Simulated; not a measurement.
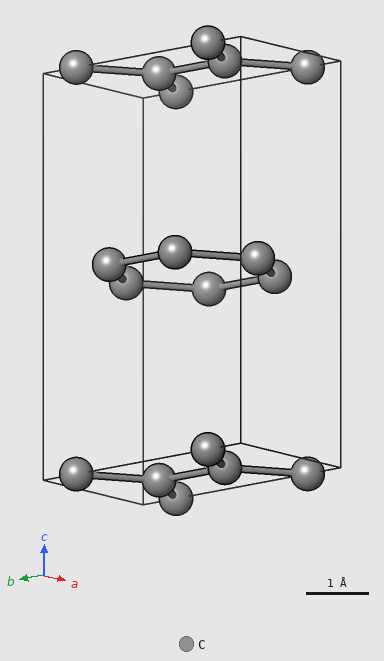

Phonons of solid C, space group Fmmm (No. 69), at the zone centre. Style: ball-and-stick. Shown: the conventional cell (4 times the calculation's cell), from a free direction. Lengths and directions refer to the drawn axes.

Method: DFT LDA, scalar-relativistic, plane waves, PAW.

Input file:
```yaml
crystal:
  lattice:
    - [0.0, 2.1167060736, 3.360964591]
    - [1.222777523, 0.0, 3.360964591]
    - [1.222777523, 2.1167060736, 0.0]
  atoms:
    - { symbol: C, position: [0.1667000688, 0.8332999312, 0.1667000688] }
    - { symbol: C, position: [0.8332999312, 0.1667000688, 0.8332999312] }
basis:
  ecutwfc: 420
kpoints:
  mp_grid: { grid: [18, 18, 18] }
hamiltonian:
  xc: lda
scf:
  occupations: { method: gaussian, width: 0.02 }
output:
  eigenvalues: true
phonons:
  method: dfpt
  eigenvectors: true
```

Launched with:
```bash
dft run input.yaml --threads 1 --pin off --max-ram 3072MiB --backend cpu --events-out ev --progress --plain --runs-dir out
```

Frequencies are those without the non-analytic (LO–TO) term.

**Which optical modes does it have, at what frequencies, and is it stable there?**

The calculation's cell holds 2 atoms, so there are 3 optical modes, in 3 levels. The optical modes span B₃g + B₁g + A_g. No level is unstable.

| level | symmetry | frequency (cm⁻¹) | activity |
| --- | --- | --- | --- |
| 1 | B₃g | 886 | Raman-active |
| 2 | B₁g | 1579 | Raman-active |
| 3 | A_g | 1615 | Raman-active |

The modes drawn as arrows:

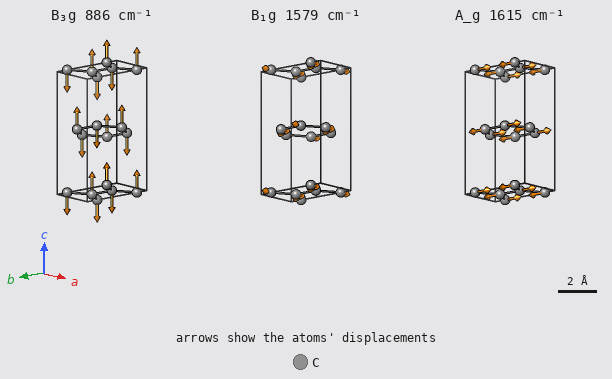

Limits of the set-up: without a dispersion correction the spacing of layers or molecules that only dispersion holds together is unreliable.

Timing: the LDA phonon run behind this needed 38 s of wall time on one thread of Intel Xeon Platinum 8488C (Sapphire Rapids), with a peak memory of 0.65 GiB. The host was shared with other jobs. The program was a development build.
